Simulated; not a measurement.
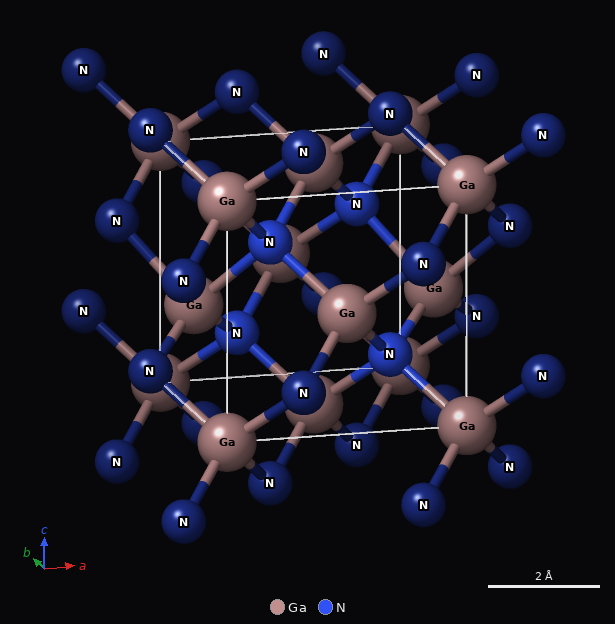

A ball-and-stick rendering, viewed slightly off an axis. The simulation cell is drawn as a box. Bonded atoms from the next cells complete the picture, in fainter colours.

Here is the input:
```yaml
crystal:
  lattice:
    - [4.507001215, 0.0, 0.0]
    - [0.0, -4.507001215, 0.0]
    - [0.0, 0.0, -4.507001215]
  atoms:
    - { symbol: Ga, position: [0.0, 0.5, 0.4467495151] }
    - { symbol: Ga, position: [0.5, 0.0, 0.5] }
    - { symbol: Ga, position: [0.5, 0.5, 0.0] }
    - { symbol: Ga, position: [0.0, 0.0, 0.0] }
    - { symbol: "N", position: [0.75, 0.75, 0.75] }
    - { symbol: "N", position: [0.25, 0.25, 0.75] }
    - { symbol: "N", position: [0.25, 0.75, 0.25] }
    - { symbol: "N", position: [0.75, 0.25, 0.25] }
basis:
  ecutwfc: 420
kpoints:
  mp_grid: { grid: [6, 6, 6] }
hamiltonian:
  xc: pbe
scf:
  occupations: { method: gaussian, width: 0.05 }
output:
  forces: true
  stress: true
  eigenvalues: true
```
Run as:
```sh
dft run input.yaml --threads 2 --pin off --max-ram 5120MiB --backend cpu --events-out ev --progress --plain --runs-dir out
```

The calculation used DFT PBE, scalar-relativistic, plane waves, PAW, with wavefunction cutoff 420 eV, Brillouin-zone sampling on a 6×6×6 mesh, Gaussian smearing of 0.05 eV, no spin polarisation.

Question: How large a gap does the method give, if there is one?

Answer: A semiconductor at this level, with a gap of 1.48 eV on the k-mesh (the true edges may lie between mesh points, so the gap can be somewhat smaller).

Question: Under what pressure is the structure?

Answer: The computed pressure is 6.8 GPa (compressed: it would expand). The stress isn't hydrostatic: its largest component is 7.8 GPa in size.

Its origin is a structure listed in the Materials Project. The cell was then strained or its atoms displaced on purpose. It was run through an electronic-structure code as a DFT input.

At this level of theory the run's own cell isn't at rest (compressed, at 7 GPa and force components up to 4.1 eV/Å), so its distances can differ from those at equilibrium, the more so the softer the solid.

Run time: the PBE single point behind this (8 atoms in its input) took 10 s (wall time) on 2 threads of Arm Neoverse V1, with a peak memory of 0.41 GiB. The host was shared, so the time is rough. The program was a development build.
